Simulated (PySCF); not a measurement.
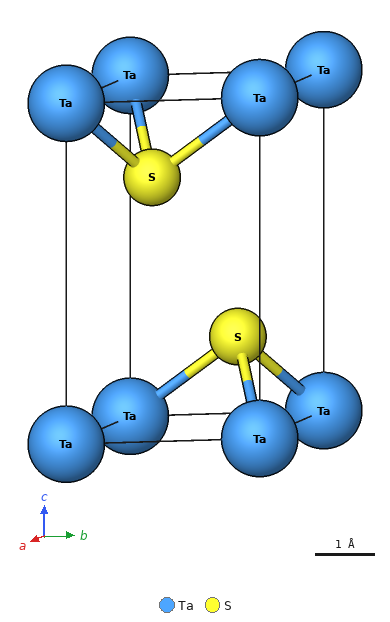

Fig. 1: The input geometry (ball-and-stick view of the cell of the calculation, seen slightly off an axis). An atom can appear more than once, as a periodic image. Near neighbours in the periodic cell (some may lie outside the picture): Ta has 6 S at 2.43 Å; S has 3 Ta at 2.43 Å.

# Density-of-states run, with input and output: TaS₂ (part 1 of 2)

System: TaS₂ (3 atoms in the cell).
Method: Kohn-Sham DFT of a periodic cell in Gaussian orbitals, PBEsol, DZVP-MOLOPT-SR/GTH-PBE, no spin polarisation (PySCF 2.14.0).

The structure derives from an entry of the Crystallography Open Database.

Input file
```python
import json
import numpy as np
from pyscf.pbc import gto, scf, dft, df

cell = gto.Cell()
cell.basis = {'S': 'DZVP-MOLOPT-SR-GTH-q6', 'Ta': 'DZVP-MOLOPT-SR-GTH-q13'}
cell.pseudo = {'S': 'GTH-PBE-q6', 'Ta': 'GTH-PBE-q13'}
cell.fromfile('TaS2.cif')
cell.ke_cutoff = 88  # hartree
cell.exp_to_discard = 0.02
cell.precision = 1e-08
cell.space_group_symmetry = True
cell.symmorphic = False
cell.max_memory = 5880  # MB
cell.verbose = 4
cell.build()

res = {}
kpts = cell.make_kpts([10, 10, 6], space_group_symmetry=True, time_reversal_symmetry=True)
cell.space_group_symmetry = False  # the mesh holds the operations; no search on the supercells of the integral code
mf = dft.KRKS(cell, kpts, xc='pbesol')
mf = mf.multigrid_numint()
mf = mf.smearing(sigma=0.00183747, method='fermi')  # hartree
mf.conv_tol = 1e-07
mf.max_cycle = 60

mf.kernel()
res.update(converged=bool(mf.converged), e_tot=mf.e_tot, nelec=cell.nelectron, nao=cell.nao, mesh=list(map(int, cell.mesh)), a=cell.lattice_vectors().tolist(), coords=cell.atom_coords().tolist(),
           mo_energy=[np.real(x).tolist() for x in mf.mo_energy], mo_occ=[np.real(x).tolist() for x in mf.mo_occ])
res.update(e_free=mf.e_free, e_zero=mf.e_zero)
res.update(kpts=kpts.kpts_scaled_ibz.tolist(), weights=kpts.weights_ibz.tolist())
res['parts'] = {k: float(np.real(v)) for k, v in mf.scf_summary.items() if np.isscalar(v)}
json.dump(res, open('results.json', 'w'))
if not mf.converged:
    raise SystemExit('SCF not converged')

print('levels (eV)')
for i, kp in enumerate(res['kpts'][:40]):
    print('k %7.4f %7.4f %7.4f  ' % tuple(kp), ' '.join('%.3f' % (x * 27.211386) for x in res['mo_energy'][i][:18]))

mf = mf.to_khf()  # unfold to the whole mesh
kpts = mf.kpts
# Mulliken populations
dm, s = np.asarray(mf.make_rdm1()), np.asarray(mf.get_ovlp())
sites = cell.aoslice_by_atom()[:, 2:]
tot = np.einsum('kij,kji->i', dm, s).real / len(kpts)
res['mulliken'] = [cell.atom_charge(i) - tot[a0:a1].sum() for i, (a0, a1) in enumerate(sites)]
print('Mulliken charges', np.round(res['mulliken'], 5))

# density of states, Gaussians of 0.15 eV
e = np.asarray(mf.mo_energy).real.reshape(1, -1) * 27.211386
ef = mf.get_fermi()
ef = np.max(ef) * 27.211386
x = np.arange(-15, 10.01, 0.1) + round(ef, 1)
dos = np.exp(-((x[:, None, None] - e) / 0.15) ** 2 / 2).sum(-1).T / (0.15 * np.sqrt(2 * np.pi) * len(kpts)) * 2
res.update(dos_e=x.tolist(), dos=dos.tolist())
for a, b in zip(x[::5], dos.T[::5]):
    print('%8.2f' % a, ' '.join('%9.4f' % y for y in b))

# density on a uniform mesh
grids = dft.gen_grid.UniformGrids(cell)
grids.mesh = [19, 19, 31]
grids.build()
ni = dft.numint.KNumInt()
rho = [ni.get_rho(cell, x, grids, kpts) for x in [dm]]
np.save('rho.npy', np.reshape(rho, (-1, *grids.mesh)))
res['done'] = True
json.dump(res, open('results.json', 'w'))
```

File TaS2.cif
```
data_TaS2
_cell_length_a 3.35000000
_cell_length_b 3.35000000
_cell_length_c 5.86000000
_cell_angle_alpha 90.00000000
_cell_angle_beta 90.00000000
_cell_angle_gamma 120.00000000
_space_group_name_H-M_alt 'P1'
_space_group_name_Hall 'P 1'
_space_group_IT_number 1
loop_
_space_group_symop_operation_xyz
'x,y,z'
loop_
_atom_site_label
_atom_site_type_symbol
_atom_site_symmetry_multiplicity
_atom_site_Wyckoff_symbol
_atom_site_fract_x
_atom_site_fract_y
_atom_site_fract_z
_atom_site_occupancy
Ta1 Ta 1 a 0.0000000000 0.0000000000 0.0000000000 1
S1 S 1 a 0.6666666667 0.3333333333 0.7500000000 1
S2 S 1 a 0.3333333333 0.6666666667 0.2500000000 1
```

Run on 4 threads of Intel Xeon @ 2.50GHz (Skylake/Cascade Lake), 189 GiB of memory available, shared host.

Run as:
```bash
OMP_NUM_THREADS=4 python -u run.py > log
```

What the program printed
```
UserWarning: Electron number 25 and spin 0 are not consistent in cell

  warnings.warn('Electron number %d and spin %d are not consistent '
Discarded 0 diffused primitive functions, 0 contracted functions
time reversal: False
k-points in IBZ                         weights
  0:  0.000000,  0.000000,  0.000000    1/600
  1:  0.000000,  0.000000,  0.500000    1/600
  2:  0.000000,  0.000000,  0.666667    2/600
  3:  0.000000,  0.000000,  0.833333    2/600
  4:  0.500000,  0.500000, -0.000000    3/600
  5:  0.500000,  0.500000,  0.500000    3/600
  6:  0.500000,  0.500000,  0.666667    6/600
  7:  0.500000,  0.500000,  0.833333    6/600
  8:  0.600000,  0.400000, -0.000000    6/600
  9:  0.600000,  0.400000,  0.166667    6/600
 10:  0.600000,  0.400000,  0.333333    6/600
 11:  0.600000,  0.400000,  0.500000    6/600
 12:  0.600000,  0.400000,  0.666667    6/600
 13:  0.600000,  0.400000,  0.833333    6/600
 14:  0.700000,  0.300000, -0.000000    6/600
 15:  0.700000,  0.300000,  0.166667    6/600
 16:  0.700000,  0.300000,  0.333333    6/600
 17:  0.700000,  0.300000,  0.500000    6/600
 18:  0.700000,  0.300000,  0.666667    6/600
 19:  0.700000,  0.300000,  0.833333    6/600
 20:  0.700000,  0.700000,  0.000000    6/600
 21:  0.700000,  0.700000,  0.500000    6/600
 22:  0.700000,  0.700000,  0.666667    12/600
 23:  0.700000,  0.700000,  0.833333    12/600
 24:  0.800000,  0.200000,  0.000000    6/600
 25:  0.800000,  0.200000,  0.166667    6/600
 26:  0.800000,  0.200000,  0.333333    6/600
 27:  0.800000,  0.200000,  0.500000    6/600
 28:  0.800000,  0.200000,  0.666667    6/600
 29:  0.800000,  0.200000,  0.833333    6/600
 30:  0.800000,  0.600000,  0.000000    6/600
 31:  0.800000,  0.600000,  0.500000    6/600
 32:  0.800000,  0.600000,  0.666667    12/600
 33:  0.800000,  0.600000,  0.833333    12/600
 34:  0.800000,  0.700000,  0.000000    12/600
 35:  0.800000,  0.700000,  0.166667    12/600
 36:  0.800000,  0.700000,  0.333333    12/600
 37:  0.800000,  0.700000,  0.500000    12/600
 38:  0.800000,  0.700000,  0.666667    12/600
 39:  0.800000,  0.700000,  0.833333    12/600
 40:  0.800000,  0.800000,  0.000000    6/600
 41:  0.800000,  0.800000,  0.500000    6/600
 42:  0.800000,  0.800000,  0.666667    12/600
 43:  0.800000,  0.800000,  0.833333    12/600
 44:  0.900000,  0.100000, -0.000000    6/600
 45:  0.900000,  0.100000,  0.166667    6/600
 46:  0.900000,  0.100000,  0.333333    6/600
 47:  0.900000,  0.100000,  0.500000    6/600
 48:  0.900000,  0.100000,  0.666667    6/600
 49:  0.900000,  0.100000,  0.833333    6/600
 50:  0.900000,  0.600000,  0.000000    12/600
 51:  0.900000,  0.600000,  0.166667    12/600
 52:  0.900000,  0.600000,  0.333333    12/600
 53:  0.900000,  0.600000,  0.500000    12/600
 54:  0.900000,  0.600000,  0.666667    12/600
 55:  0.900000,  0.600000,  0.833333    12/600
 56:  0.900000,  0.700000,  0.000000    12/600
 57:  0.900000,  0.700000,  0.166667    12/600
 58:  0.900000,  0.700000,  0.333333    12/600
 59:  0.900000,  0.700000,  0.500000    12/600
 60:  0.900000,  0.700000,  0.666667    12/600
 61:  0.900000,  0.700000,  0.833333    12/600
 62:  0.900000,  0.800000,  0.000000    12/600
 63:  0.900000,  0.800000,  0.166667    12/600
 64:  0.900000,  0.800000,  0.333333    12/600
 65:  0.900000,  0.800000,  0.500000    12/600
 66:  0.900000,  0.800000,  0.666667    12/600
 67:  0.900000,  0.800000,  0.833333    12/600
 68:  0.900000,  0.900000,  0.000000    6/600
 69:  0.900000,  0.900000,  0.500000    6/600
 70:  0.900000,  0.900000,  0.666667    12/600
 71:  0.900000,  0.900000,  0.833333    12/600

******** <class 'pyscf.pbc.scf.smearing.SmearingKsymAdaptedKRKS'> ********
method = SmearingKsymAdaptedKRKS
initial guess = minao
damping factor = 0
level_shift factor = 0
DIIS = <class 'pyscf.scf.diis.CDIIS'>
diis_start_cycle = 1
diis_space = 8
diis_damp = 0
SCF conv_tol = 1e-07
SCF conv_tol_grad = None
SCF max_cycles = 60
direct_scf = True
direct_scf_tol = 1e-13

******** PBC SCF flags ********
N kpts (BZ) = 600
N kpts (IBZ) = 72
Exchange divergence treatment (exxdiv) = ewald
    madelung (= occupied orbital energy shift) = 0.046415466765045904
    Total energy shift due to Ewald probe charge = -1/2 * Nelec*madelung = -0.580193334563
DF object = <pyscf.pbc.df.fft.FFTDF object>
XC functionals = pbesol
small_rho_cutoff = 0
Uniform grid, mesh = [29 29 49]
Set gradient conv threshold to 0.000316228
nelec by numeric integration = 24.999999999998643
init E= -78.4888386805735
    sigma = 0.00183747  Optimized mu = 0.432701526038  entropy = 0.280989032482
nelec by numeric integration = 25.000000000068344
    Total E(T) = -78.5600086268864  Free energy = -78.5605249358039  E0 = -78.5602667813452
cycle= 1 E= -78.5600086268864  delta_E= -0.0712  |g|= 3.58  |ddm|= 38.9
    sigma = 0.00183747  Optimized mu = 0.416689982477  entropy = 0.177627387483
nelec by numeric integration = 25.000000000020066
    Total E(T) = -78.2956932076418  Free energy = -78.2960195926375  E0 = -78.2958564001397
cycle= 2 E= -78.2956932076418  delta_E= 0.264  |g|= 9.29  |ddm|= 24.7
    sigma = 0.00183747  Optimized mu = 0.368912970621  entropy = 0.316469147548
nelec by numeric integration = 25.000000000069356
    Total E(T) = -78.6083793469459  Free energy = -78.6089608495104  E0 = -78.6086700982282
cycle= 3 E= -78.6083793469459  delta_E= -0.313  |g|= 3.15  |ddm|= 16.6
    sigma = 0.00183747  Optimized mu = 0.392850336618  entropy = 0.236337860638
nelec by numeric integration = 25.000000000067242
    Total E(T) = -78.6484901617278  Free energy = -78.6489244254566  E0 = -78.6487072935922
cycle= 4 E= -78.6484901617278  delta_E= -0.0401  |g|= 0.26  |ddm|= 6.52
    sigma = 0.00183747  Optimized mu = 0.392494208653  entropy = 0.240241584204
nelec by numeric integration = 25.000000000068788
    Total E(T) = -78.6487812894123  Free energy = -78.649222726116  E0 = -78.6490020077641
cycle= 5 E= -78.6487812894123  delta_E= -0.000291  |g|= 0.116  |ddm|= 1.08
    sigma = 0.00183747  Optimized mu = 0.39209749966  entropy = 0.240980016742
nelec by numeric integration = 25.00000000006834
    Total E(T) = -78.6488882955463  Free energy = -78.6493310890977  E0 = -78.649109692322
cycle= 6 E= -78.6488882955463  delta_E= -0.000107  |g|= 0.0043  |ddm|= 0.33
    sigma = 0.00183747  Optimized mu = 0.392134298858  entropy = 0.240838099238
nelec by numeric integration = 25.00000000006836
    Total E(T) = -78.6488886497062  Free energy = -78.6493311824884  E0 = -78.6491099160973
cycle= 7 E= -78.6488886497062  delta_E= -3.54e-07  |g|= 0.000204  |ddm|= 0.0133
    sigma = 0.00183747  Optimized mu = 0.392131912707  entropy = 0.240842570264
nelec by numeric integration = 25.00000000006836
    Total E(T) = -78.6488886418223  Free energy = -78.6493311828199  E0 = -78.6491099123211
cycle= 8 E= -78.6488886418223  delta_E= 7.88e-09  |g|= 4.48e-05  |ddm|= 0.000772
    sigma = 0.00183747  Optimized mu = 0.39213062837  entropy = 0.240848388456
nelec by numeric integration = 25.000000000068393
    Total E(T) = -78.6488886310372  Free energy = -78.6493311827255  E0 = -78.6491099068813
Extra cycle  E= -78.6488886310372  delta_E= 1.08e-08  |g|= 0.000164  |ddm|= 0.000603
converged SCF energy = -78.6488886310372
levels (eV)
k  0.0000  0.0000  0.0000   -57.763 -24.558 -24.540 -24.540 -4.486 -2.341 3.619 6.367 6.367 9.329 9.863 9.863 10.685 10.685 11.003 14.843 14.843 16.142
k  0.0000  0.0000  0.5000   -57.763 -24.558 -24.540 -24.540 -4.224 -2.842 4.890 6.394 6.394 7.046 9.728 9.728 10.653 10.653 11.945 15.268 15.268 17.372
k  0.0000  0.0000  0.6667   -57.763 -24.558 -24.540 -24.540 -4.302 -2.707 4.464 6.387 6.387 7.632 9.761 9.761 10.661 10.661 11.816 15.157 15.157 17.028
k  0.0000  0.0000  0.8333   -57.763 -24.558 -24.540 -24.540 -4.431 -2.459 3.865 6.373 6.373 8.685 9.828 9.828 10.677 10.677 11.400 14.945 14.945 16.396
k  0.5000  0.5000 -0.0000   -57.749 -24.852 -24.613 -24.498 -2.751 -2.050 3.587 5.993 6.134 6.552 7.193 8.393 9.865 13.149 13.726 15.377 15.959 17.085
k  0.5000  0.5000  0.5000   -57.749 -24.852 -24.613 -24.497 -2.848 -1.902 3.499 5.352 6.271 6.422 8.441 8.674 9.402 13.139 13.726 15.270 15.963 16.190
k  0.5000  0.5000  0.6667   -57.749 -24.852 -24.613 -24.497 -2.826 -1.937 3.527 5.415 6.312 6.452 8.063 8.605 9.604 13.142 13.727 15.427 15.579 16.764
k  0.5000  0.5000  0.8333   -57.749 -24.852 -24.613 -24.497 -2.778 -2.010 3.571 5.656 6.326 6.517 7.465 8.465 9.806 13.147 13.727 15.390 15.769 17.112
k  0.6000  0.4000 -0.0000   -57.751 -24.823 -24.606 -24.503 -2.839 -2.233 4.035 5.605 6.174 6.610 7.491 8.360 9.925 12.937 13.425 15.798 15.809 17.202
k  0.6000  0.4000  0.1667   -57.751 -24.823 -24.606 -24.503 -2.774 -2.316 4.078 5.735 6.211 6.597 7.235 8.376 9.946 12.963 13.264 15.745 16.268 17.652
k  0.6000  0.4000  0.3333   -57.751 -24.823 -24.606 -24.503 -2.801 -2.276 4.015 5.399 6.493 6.537 7.571 8.493 9.823 12.991 13.224 15.434 16.525 17.051
```
